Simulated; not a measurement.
**Energy of AlCu3 along a strain of the cell**

System: AlCu3 (4 atoms in the cell).
Method: DFT r2SCAN, scalar-relativistic, plane waves, PAW, no spin polarisation.

The 6 runs differ only in the geometry, by a strain of the cell at fixed fractional positions. Against run 4, the strain is εxz = 0.5 η. The structure derives from a Materials Project entry.

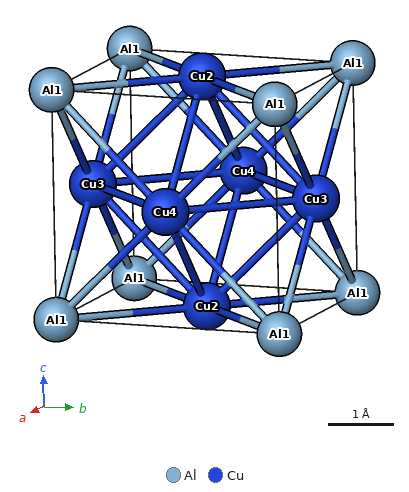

Figure 1. The structure of run 4 (ball-and-stick view of the cell of the calculation, seen slightly off an axis; atoms are numbered from 1 in the order of the input). An atom can appear more than once, as a periodic image.

**Input of run 4**
```yaml
crystal:
  lattice:
    - [3.6418163312, 0.0, 0.0]
    - [0.0, 3.6418163312, 0.0]
    - [0.2185089799, 0.0, 3.6418163312]
  atoms:
    - { symbol: Al, position: [0.0, 0.0, 0.0] }
    - { symbol: Cu, position: [0.5, 0.5, 0.0] }
    - { symbol: Cu, position: [0.5, 0.0, 0.5] }
    - { symbol: Cu, position: [0.0, 0.5, 0.5] }
basis:
  ecutwfc: 500
kpoints:
  mp_grid: { grid: [14, 14, 14] }
hamiltonian:
  xc: r2scan
scf:
  occupations: { method: gaussian, width: 0.1 }
output:
  forces: true
  stress: true
  eigenvalues: true
```

Command:
```bash
dft run input.yaml --threads 1 --pin off --max-ram 2560MiB --backend cpu --events-out ev --progress --plain --runs-dir out
```

Lattice vectors (Å) and fractional positions of run 4:
```
   3.641816    0.000000    0.000000
   0.000000    3.641816    0.000000
   0.218509    0.000000    3.641816
Al  0.000000  0.000000  0.000000
Cu  0.500000  0.500000  0.000000
Cu  0.500000  0.000000  0.500000
Cu -0.000000  0.500000  0.500000
```

Run 3 differs from it as follows:
```diff
-    - [0.2185089799, 0.0, 3.6418163312]
+    - [0.1456726532, 0.0, 3.6418163312]
```

**Results, with one run withheld**

```csv
run,strain parameter η (%),"free energy per atom, from the lowest run given (meV)",pressure (GPa)
1,−6.0000,0.00,0.03
2,−4.0000,1.40,0.08
3,−2.0000,?,?
4,0.0000,13.31,0.50
5,2.0000,24.11,0.87
6,6.0000,54.75,1.92
```

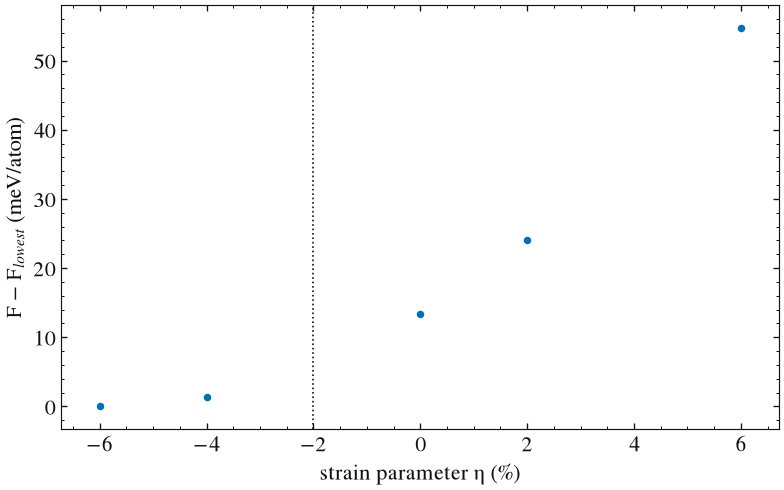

Figure 2. Free energy per atom of the runs given; the dotted line marks run 3.

What should run 3 give?

A cubic polynomial in the coordinate, fitted to the 5 runs given, misses them by at most 0.07 meV per atom. With x = η + 0.4000, it reads F = 11.617 + 4.2502 x + 0.38911 x² + 5.4825e-06 x³ (meV per atom). At run 3 it gives 5.81 meV per atom, and the run itself gives 5.74. The fit has its minimum at η = −5.8621 %.

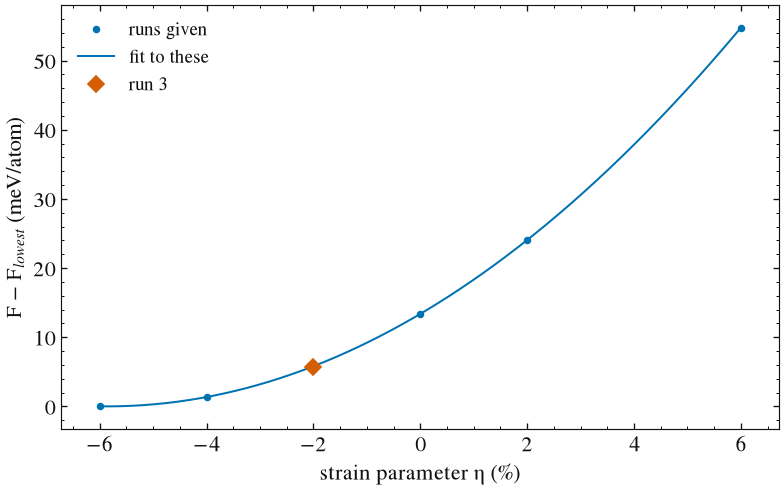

Figure 3. The fit and the withheld run.

**Output, shortened to warnings, some set-up lines, iterations and results (run 3)**
```
Basis set: ecut = 500 eV, 1229 PW (Γ), exchange–correlation on 108×108×108 points (64 copies of the dense FFT grid, shifted against one another)
Symmetry: 4 space group operations
k-points: 800 of 2744
Initial density: superposition of atomic densities (neutral atoms: chi_scale 0, normalization atom), corrected by the library's trained network
[...]
SCF iter   1: F=—  HF=-20434.924090 eV  |F-HF|=—  |Δ(HF+E_count)|=         —  Δρ=3.87e-2  dr2=4.38e-1  dr2_τ=7.92e-3  ethr=1.77e-3  ⟨swp⟩=5.1  Hψ=101160  notcnv=0  defer=286
SCF iter   2: F=—  HF=-20434.901465 eV  |F-HF|=—  |Δ(HF+E_count)|=   2.26e-2  Δρ=1.58e-2  dr2=5.03e-2  dr2_τ=3.79e-3  ethr=7.30e-4  ⟨swp⟩=2.0  Hψ=51940  notcnv=0  defer=1122
SCF iter   3: F=—  HF=-20434.866271 eV  |F-HF|=—  |Δ(HF+E_count)|=   3.52e-2  Δρ=8.10e-3  dr2=2.68e-2  dr2_τ=1.23e-4  ethr=8.38e-5  ⟨swp⟩=2.0  Hψ=52824  notcnv=0  defer=1122
SCF iter   4: F=—  HF=-20434.859371 eV  |F-HF|=—  |Δ(HF+E_count)|=   6.90e-3  Δρ=1.29e-3  dr2=1.01e-3  dr2_τ=2.03e-5  ethr=4.47e-5  ⟨swp⟩=1.3  Hψ=36147  notcnv=0  defer=1121
SCF iter   5: F=—  HF=-20434.860014 eV  |F-HF|=—  |Δ(HF+E_count)|=   6.43e-4  Δρ=1.58e-3  dr2=8.96e-4  dr2_τ=5.42e-6  ethr=1.68e-6  ⟨swp⟩=2.0  Hψ=52255  notcnv=0  defer=1121
SCF iter   6: F=—  HF=-20434.859864 eV  |F-HF|=—  |Δ(HF+E_count)|=   1.50e-4  Δρ=4.20e-4  dr2=1.24e-4  dr2_τ=1.06e-6  ethr=1.49e-6  ⟨swp⟩=2.0  Hψ=38979  notcnv=0  defer=1121
SCF iter   7: F=—  HF=-20434.859840 eV  |F-HF|=—  |Δ(HF+E_count)|=   2.39e-5  Δρ=2.49e-4  dr2=2.46e-5  dr2_τ=9.34e-8  ethr=2.06e-7  ⟨swp⟩=2.0  Hψ=36511  notcnv=0  defer=1121
SCF iter   8: F=—  HF=-20434.859833 eV  |F-HF|=—  |Δ(HF+E_count)|=   6.82e-6  Δρ=3.98e-5  dr2=5.01e-7  dr2_τ=5.54e-9  ethr=4.10e-8  ⟨swp⟩=2.0  Hψ=37607  notcnv=0  defer=1121
SCF iter   9: F=—  HF=-20434.859834 eV  |F-HF|=—  |Δ(HF+E_count)|=   1.55e-7  Δρ=3.77e-5  dr2=4.46e-7  dr2_τ=2.30e-9  ethr=1.67e-10  ⟨swp⟩=8.2  Hψ=126755  notcnv=0
SCF iter  10: F=-20434.859834 eV  HF=-20434.859834 eV  |F-HF|=2.55e-8  |Δ(HF+E_count)|=   7.49e-8  Δρ=9.83e-6  dr2=4.01e-8  dr2_τ=1.93e-10  ethr=1.67e-10  ⟨swp⟩=3.4  …
SCF 1 converged in 10 iterations: F = -20434.859834 eV  dr2 = 4.01e-8
SCF converged after 10 iterations
Free energy (F): -20434.859834 eV
Harris-Foulkes:  -20434.859834 eV  (|F-HF|=2.55e-8)
Internal energy: -20434.854046 eV  (E = F + TS)
E sigma→0 (E₀):  -20434.856940 eV
Entropy (-TS):   -0.005787 eV (-1.447 meV/atom)
Fermi energy:    15.224843 eV
--- Per-component energies (eV) ---
  E_band       = -1237.086537
  E_kinetic    = 924.275224
  E_local      = -13982.453756  (includes V_loc(G=0)·N_el)
  E_nonlocal   = 1190.372839
  E_hartree    = 6239.849869
  E_xc         = -290.228060
  E_vxc        = -409.092929  (∫ρ·V_xc dr)
  E_paw        = -5503.166722  (= ΣΔE_a)
  E_vpaw       = -1468.789406  (= ΣTr[D̂ρ^β])
  E_aug_tail   = 0.000424  (compensation charges beyond the density's cutoff)
  E_vtau       = 28.885443  (kinetic-family band-sum trace: ∫τ·v_τ [+ j·A + Jᵃ·Aᵃ] dr)
  E_ewald      = -9012.540432
  E_core_change = -0.963432  (= ΣΔE_core)
  E_smearing   = -0.005787  (= −TS)
  E_closure    = -0.000000  (closes the sum)
  Σ components = -20434.859834   (vs F -20434.859834, Δ=0.00e0)
--- Forces (eV/Å), atoms counted from 1 ---
  atom   1  Al     0.00000000     0.00000000     0.00000000
  atom   2  Cu     0.00000000     0.00000000     0.00000000
  atom   3  Cu     0.00000000     0.00000000     0.00000000
  atom   4  Cu     0.00000000     0.00000000     0.00000000
  max |Σ_I F_I| component: 0.00e0 eV/Å
--- Stress (GPa, compression-positive) ---
        0.146519       0.000000      -3.936629
        0.000000       0.090606       0.000000
       -3.936629       0.000000       0.456906
  P = ⅓ Tr σ = 0.2313 GPa (2.313 kbar)
```

Timing: 6 timed runs behind this (r2SCAN single point; inputs of 4 atoms) took 27 s to 5.9 min of wall time each (median 5.4 min), on one thread of Intel Xeon Platinum 8259CL (Skylake/Cascade Lake) or Intel Xeon at 2.5 GHz (Skylake/Cascade Lake). The hosts were shared, and the program was a development build.
